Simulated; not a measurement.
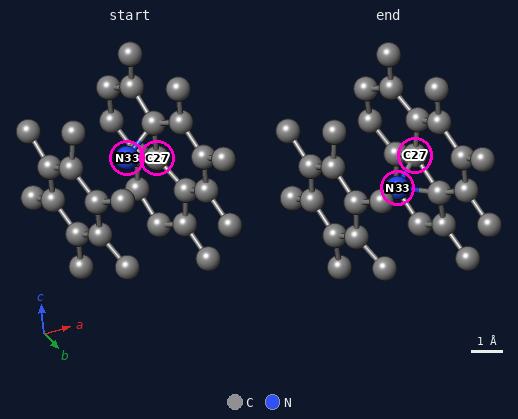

The two relaxed end points of a path for a defect cell of composition C32N (33 atoms in the cell). A ball-and-stick model of the atoms within 4.1 Å of the middle of the path, seen from a free direction. The atoms that move most are ringed. Bonds to atoms that aren't drawn are left out.

Level of theory: DFT PBE+D3(BJ), scalar-relativistic, plane waves, PAW.

Set-up: plane-wave cutoff 420 eV; k-point mesh 2 × 2 × 2; Gaussian smearing 0.02 eV; spin collinear; 5 movable images; climbing image.

Predict the minimum-energy path and its barrier.

Answer. The two ends have the same energy, and the highest point, image 3, lies 0.74 eV above the start. The N atom travels furthest, 1.09 Å from end to end, along [0 1 −1], on a path that bends up to 0.17 Å away from the straight line. At the highest image its nearest neighbour (C) is 1.49 Å away, against 1.44 Å at the start, and the surrounding atoms stand up to 0.33 Å off the mean of their end positions. Breaking: C–N (1.45 → 2.35 Å). Forming: C–N (2.35 → 1.45 Å). The band is converged.

Energies of the converged images:

| image | path (Å) | E (eV) |
| --- | --- | --- |
| 0 | 0.00 | 0.000 |
| 1 | 0.31 | 0.080 |
| 2 | 0.61 | 0.538 |
| 3 | 0.92 | 0.736 |
| 4 | 1.23 | 0.538 |
| 5 | 1.53 | 0.080 |
| 6 | 1.84 | 0.000 |

The geometry at the top of the path:

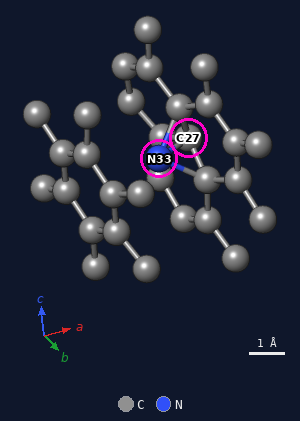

Limits of the set-up: the periodic images lie only 6.6 Å apart, so the values are limited by the cell's size.

Run time: a run of the PBE+D3(BJ) path search behind this (33 atoms in its input) took 7.2 min of wall time on 4 threads of Intel Xeon 6975P-C (Granite Rapids), with a peak memory of 2.3 GiB. The command was `dft run input.yaml --threads 4 --pin off --max-ram 8192MiB --backend cpu --events-out ev --progress --plain --runs-dir out`. The host was shared, and the program was a development build.
